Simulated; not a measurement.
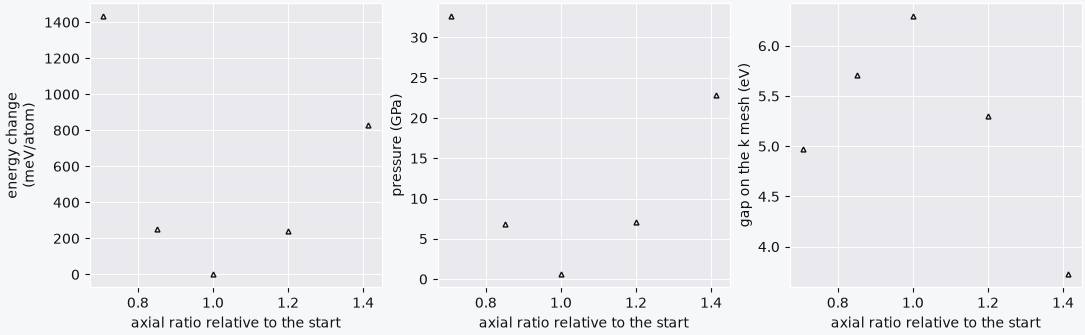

Plotted: energy change, pressure and gap on the k mesh against relative axial ratio for ScF₃, space group Pm-3m (No. 221).

Structure:
```xyz
4
Lattice="4.0125 0.0000 0.0000 0.0000 4.0125 0.0000 0.0000 0.0000 4.0125" Properties=species:S:1:pos:R:3 pbc="T T T"
Sc    0.0000    0.0000    0.0000
F     2.0062    0.0000    0.0000
F     0.0000    2.0062    0.0000
F     0.0000    0.0000    2.0062
```

How it was computed, with an electronic-structure code: deformation of a crystal at fixed volume, lengths along the axis scaled against those across it, fractional coordinates fixed, by plane-wave density functional theory with PAW datasets, free energies less that of the undisturbed cell, pressure positive in compression; scalar-relativistic. Level: PBEsol, no spin polarisation.

wave cutoff 420 eV; k mesh 6×6×6; occupations Gaussian; smearing width 0.05 eV; k shift (0, 0, 0) (mesh steps); start as given; path tetragonal; axis direction (0, 0, 1) (Cartesian unit vector).

Where is the energy change lowest, and are there other minima?

Answer. The lowest computed point is at relative axial ratio 1.000 (0 meV/atom), and no other minimum shows among the points.

Read off the course of the pressure.

Answer. It goes from 32.6 GPa at relative axial ratio 0.707 to 22.9 GPa at 1.414, not monotonically, with a low of 0.6 GPa at 1.000.

What happens to the gap?

Answer. It stays open and runs from 4.971 eV at relative axial ratio 0.707 to 3.724 eV at 1.414, with its largest value, 6.295 eV, at 1.000.

Keep in mind: reference crystal is not relaxed.

Time and hardware: 5 of the runs behind this (PBEsol single point; inputs of 4 atoms) needed 1.8 to 3.2 s of wall time each (median 3.1 s), on one thread (processor not recorded). Launch command: `dft run input.yaml --threads 1 --pin off --max-ram 1228MiB --backend cpu --events-out ev --progress --plain --runs-dir out`. The program was a development build.
